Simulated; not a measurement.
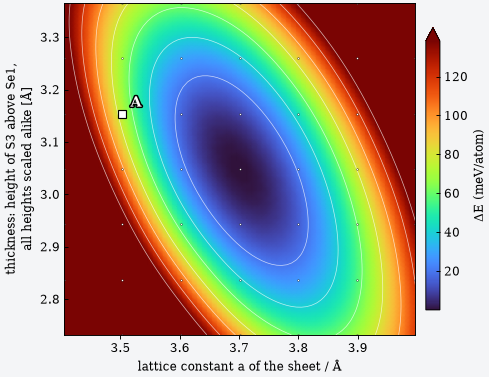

A two-dimensional sheet of ZrSeS (3 atoms in the cell). The lattice constant and the thickness of a sheet are varied, nothing relaxed. Coordinates scanned: (1) lattice constant a of the sheet (both vectors scaled alike); (2) thickness: height of S3 above Se1, all heights scaled alike. The scan uses a 7 × 7 grid. Points are written as (first, second). Energies: meV/atom, counted from the lowest grid point. Computed with DFT PBE+D3(BJ), scalar-relativistic, plane waves, PAW. Settings: cutoff 420 eV, k-mesh 12×12×1, gaussian smearing 0.02 eV, no spin polarisation.

In the figure: a smooth colour map with a few white contour lines, dots at the grid points, one colour for all values above the top of the scale, the point A. Between grid points the surface is interpolated.

Q: Is A at rest? If not, where is it pushed?

A: A, at (3.503 Å, 3.154 Å), is not a stationary point. The computed force is 840 meV/atom for each Å towards larger values of the first coordinate and 166 meV/atom for each Å towards larger values of the second coordinate.

The run behind this (3 atoms in its input) took 12 min (wall time) on one thread of Arm Neoverse V1. The command was `dft run input.yaml --threads 1 --pin off --max-ram 3072MiB --backend cpu --events-out ev --progress --plain --runs-dir out`. The host was shared, and the program was a development build.
